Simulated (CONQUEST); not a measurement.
**Ta₂N: band-structure run**

The run: band-structure run of Ta₂N (P-3m1, 6 atoms in the cell). Method and program: Kohn-Sham DFT of a periodic cell, B86bPBE, PseudoDojo NC PBE, no spin polarisation (CONQUEST 1.3).

The structure derives from a Materials Project entry.

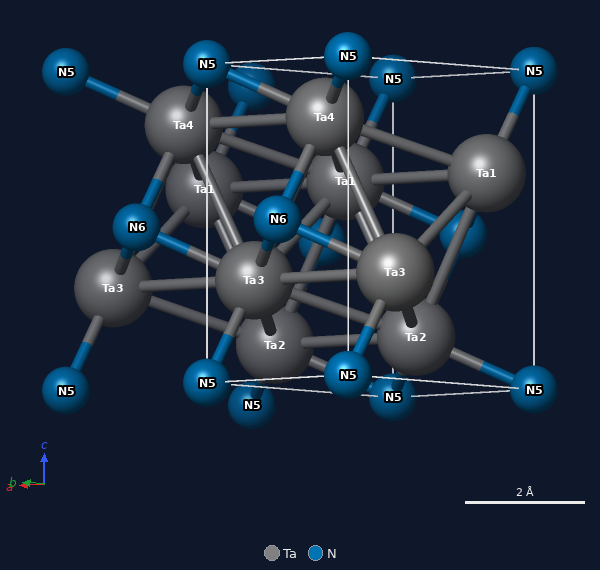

Fig. 1: The input geometry (ball-and-stick view of the cell of the calculation, repeated 2 × 1 × 1, seen at an oblique angle; atoms are numbered from 1 in the order of the input). Near neighbours in the crystal (not all of them lie inside the picture): Ta has 3 N at 2.18 Å and 12 Ta at 2.99 to 3.11 Å; N has 6 Ta at 2.18 Å.

Key numbers

```csv
quantity,value
outcome,converged
space group (tolerance 0.01 Å),P-3m1 (164)
electrons treated,62
Fermi energy of the self-consistent step,−5.508 eV
gap on the band path,0.00 eV
hardware,"1 thread of AMD EPYC (Zen 5), 16 GiB of memory available, shared host"
wall time,7.2 s
peak memory,0.57 GiB
```

Further notes kept with the run: read_and_write: Functional in input file differs to pseudopotential but proceeding: -105130 101. Points of doubt noted for this run: potential of other functional; small atomic basis. Spin–orbit coupling is left out, which matters for Ta.

Input file
```
IO.Title Ta2N
IO.Coordinates coords.dat
IO.FractionalAtomicCoords F
IO.Iprint 2
IO.Iprint_init 1
General.NumberOfSpecies 2
General.PseudopotentialType hamann
General.FunctionalType -105130
General.DifferentFunctional T
AtomMove.TypeOfRun static
AtomMove.FullStress T
Grid.GridCutoff 120
DM.SolutionMethod diagon
Diag.MPMesh F
Diag.kT 0.00734986
minE.SCTolerance 1e-6
Diag.SmearingType 1
Diag.MPOrder 1
SC.MaxIters 100
minE.SelfConsistent F
General.LoadRho T
Diag.KspaceLines T
Diag.NumKptLines 12
Diag.NumKpts 8
IO.writeDOS T
%block ChemicalSpeciesLabel
1 180.950 Ta
2 14.010 N
%endblock
%block Diag.KpointLines
0.000000 0.000000 0.000000
0.500000 0.000000 0.000000
0.500000 0.000000 0.000000
0.500000 0.500000 0.000000
0.500000 0.500000 0.000000
0.000000 0.500000 0.000000
0.000000 0.500000 0.000000
0.000000 0.000000 0.000000
0.000000 0.000000 0.000000
0.000000 0.000000 0.500000
0.000000 0.000000 0.500000
0.500000 0.000000 0.500000
0.500000 0.000000 0.500000
0.500000 0.500000 0.500000
0.500000 0.500000 0.500000
0.000000 0.500000 0.500000
0.000000 0.500000 0.500000
0.000000 0.000000 0.500000
0.000000 0.500000 0.000000
0.000000 0.500000 0.500000
0.500000 0.000000 0.500000
0.500000 0.000000 0.000000
0.500000 0.500000 0.000000
0.500000 0.500000 0.500000
%endblock
```

Command:
```bash
Conquest (self-consistent run, then this one in the same folder)
```

Output
```
Simulation cell dimensions:     5.8825 a0 x     9.2027 a0 x    10.1887 a0

      Atomic coordinates (a0)
         Atom         X         Y         Z  Species
            1    0.0000    2.3440    6.7925        1
            2    2.9412    2.3440    1.6981        1
            3    0.0000    6.8586    3.3962        1
            4    2.9412    6.8586    8.4906        1
            5    0.0000    0.0000    0.0000        2
            6    2.9412    0.0000    5.0944        2
    Using
        This calculation includes non-local pseudopotentials,
         with a maximum core radius of      7.79231071

    Job title: Ta2N
    Job to be run: static calculation

    Ground state search:
      Support functions represented with PAO basis
      1:1 PAO to SF mapping
      Non-spin-polarised electrons
      Solving for the K matrix using diagonalisation
      Using order  1 Methfessel-Paxton smearing

    Integration grid size:     32 x   48 x   60

    Integration grid spacing:  0.184 a0 x 0.192 a0 x 0.170 a0

    Number of species:  2
    --------------------------------------------------------
    |   #  mass (au)  Charge (e)  SF Rad (a0)  NSF  Label  |
    --------------------------------------------------------
    |   1    180.950      13.000        8.052   16  Ta     |
    |   2     14.010       5.000        5.752    8  N      |
    --------------------------------------------------------

    LibXC version:  6. 2. 2
    Using the GGA functional Becke 86 with modified gradient correction
    Using the GGA functional Perdew, Burke & Ernzerhof

           radial cut-off to be used is taken to be max PAO cut-off radius for this species:    7.792311

           greatest ang. mom. for making density from PAOs:  2

           radial cut-off to be used is taken to be max PAO cut-off radius for this species:    5.483972

           greatest ang. mom. for making density from PAOs:  1
    Minimum blocs/proc is     1440. Maximum blocs/proc is     1440
    set_atom_dens: In set_atomic_density, electrons :      62.000000000000
 matrix_size & matrix_size_padH =           80          80

    Screened ion int: energy:    -194.056062527670 Ha

          Harris-Foulkes Energy            :      -281.426772567590092 Ha
          GroundState Energy (kT --> 0)    :      -281.426656771690887 Ha
          Free Energy (E-TS)               :      -281.426598873741227 Ha
          DFT Total Energy                 :      -281.392247808860532 Ha
          Total number of electrons        :        62.000060637552188
      | Number of electrons      =        62.000061
      |* band energy as 2Tr[K.H] =       -70.975060779878746 Ha
      |  screened ion-ion energy =      -194.056062527669980 Ha
      |  Ha correction           =         1.465359717299865 Ha
      |  XC correction           =       -17.861008977341250 Ha
      | GS Energy with kT -> 0   =      -281.426656771690887 Ha
      | Free Energy as E-TS      =      -281.426598873741227 Ha
      |* Harris-Foulkes energy   =      -281.426772567590092 Ha
      |* DFT total energy        =      -281.392247808860532 Ha
      |  estimated accuracy      =        -0.034524758729560 Ha
    get_E_and_F: Change in energy during last step of electronic optimisation:  0.00000E+00

    BIBLIOGRAPHY: Please consider citing the following references in the conquest.bib file

    CONQUEST:         Bowler2002pt, Miyazaki2004, Nakata2020
    Basis:            Bowler2019
    DM:               Bowler:2006xr
    Pseudopotentials: Hamann2013, Bowler2019
    XC references from LibXC:
      A. D. Becke.,  J. Chem. Phys. 84, 4524 (1986)
      J. P. Perdew, K. Burke, and M. Ernzerhof.,  Phys. Rev. Lett. 77, 3865 (1996)

    Warnings written to file Conquest_warnings; please check
```

File coords.dat
```
    5.8824557102     0.0000000000     0.0000000000
    0.0000000000     9.2026657605     0.0000000000
    0.0000000000     0.0000000000    10.1887121628
6
  0.0000000000   2.3440201985   6.7924747786 1 T T T
  2.9412278551   2.3440201985   1.6981186972 1 T T T
  0.0000000000   6.8586455620   3.3962373842 1 T T T
  2.9412278551   6.8586455620   8.4905934656 1 T T T
  0.0000000000   0.0000000000   0.0000000000 2 T T T
  2.9412278551   0.0000000000   5.0943560814 2 T T T
```
